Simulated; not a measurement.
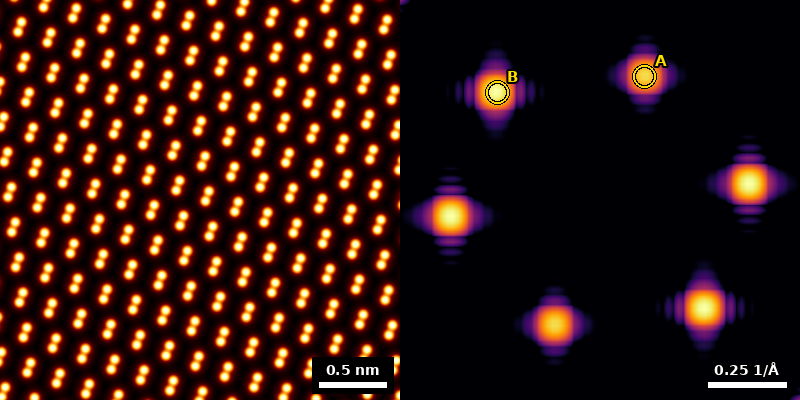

Dark-field STEM-like image of Ir (P6_3/mmc, No. 194) along [101]. The image is simulated as a sum over atoms of Z^1.6, blurred by a 0.50 Å probe (no channelling). The probe carries 25 % of its weight in a tail 2.5 times as wide. The display is stretched by a gamma of 0.65; percentages refer to the linear signal. Model: the end point of a relaxation with DFT PBE, scalar-relativistic, plane waves, PAW.

The right panel is the modulus of the image's Fourier transform on a logarithmic scale.

a = 2.747 Å, b = 2.747 Å, c = 4.458 Å, α = 90.00°, β = 90.00°, γ = 120.00°

Q: Index the marked spots and give their plane spacings (the zone axis points at the viewer; indices equivalent by symmetry, or all signs reversed, are as good).

A: (010), d = 2.38 Å; B: (-1 1 1), d = 2.10 Å. A and B enclose 64°, and every spot obeys the zone law hu + kv + lw = 0 for [101].

Timing: the PBE cell relaxation behind this (2 atoms in its input) took 79 s of wall time on one thread (processor not recorded). The program was a development build.
